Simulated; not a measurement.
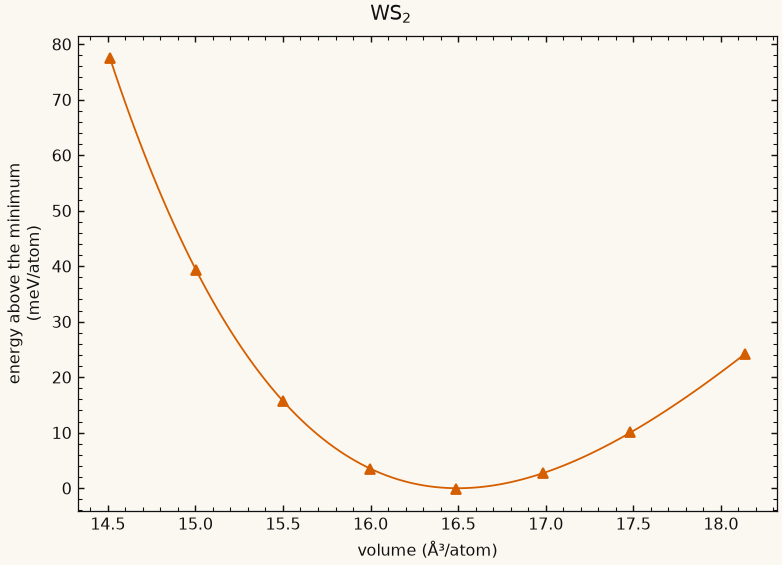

The picture above shows the energy above the minimum against volume for WS₂, space group P6_3/mmc (No. 194).

Structure:
```yaml
crystal:
  lattice:
    - [3.11459, 0.00000, 0.00000]
    - [-1.55730, 2.69732, 0.00000]
    - [0.00000, 0.00000, 11.77707]
  atoms:
    - { symbol: W, position: [0.33333, 0.66667, 0.74986] }
    - { symbol: W, position: [0.66667, 0.33333, 0.25014] }
    - { symbol: S, position: [0.33333, 0.66667, 0.11664] }
    - { symbol: S, position: [0.66667, 0.33333, 0.61636] }
    - { symbol: S, position: [0.33333, 0.66667, 0.38364] }
    - { symbol: S, position: [0.66667, 0.33333, 0.88336] }
```

How it was computed, with an electronic-structure code: third-order Birch-Murnaghan fit to density functional energies at scaled volumes of the given relaxed cell, shape and atoms relaxed at each volume (as far as symmetry leaves them free); energies count from the fitted minimum; plane waves with PAW datasets, Γ-centred k mesh. Level: PBEsol with D3(BJ), no spin polarisation.

- wave cutoff: 420 eV
- k mesh: 12×12×4
- occupations: Gaussian
- smearing width: 0.02 eV

From this curve and the settings, what does the calculation give for the pressure and gap on the k mesh at the same points?

The pressure falls from 14.98 GPa at volume 14.511 Å³/atom to −3.70 GPa at 18.139 Å³/atom, and changes sign near 16.49 Å³/atom. The gap on the k mesh stays open and runs from 0.078 eV at volume 14.511 Å³/atom to 1.085 eV at 18.139 Å³/atom.

| volume (Å³/atom) | pressure (GPa) | gap on the k mesh (eV) |
| --- | --- | --- |
| 14.511 | 14.98 | 0.078 |
| 15.006 | 9.88 | 0.240 |
| 15.501 | 5.72 | 0.389 |
| 15.995 | 2.45 | 0.528 |
| 16.490 | 0.00 | 0.660 |
| 16.985 | −1.78 | 0.789 |
| 17.479 | −2.92 | 0.918 |
| 18.139 | −3.70 | 1.085 |

Caveats: a crossing between the sampled k points may be missed; pressure derivative unusual; structure snapped to symmetry.

Wall time of the runs with 6 atoms in the input, where recorded: PBEsol+D3(BJ) fixed-volume relaxation (7 runs), 20 to 39 s each on one thread of Intel Xeon 6975P-C (Granite Rapids); PBEsol+D3(BJ) cell relaxation, 29 s on one thread of Arm Neoverse V1. Launch command: `dft run input.yaml --threads 1 --pin off --max-ram 2560MiB --backend cpu --events-out ev --progress --plain --runs-dir out`. This isn't a like-for-like benchmark. The hosts were shared with other jobs. The program was a development build.
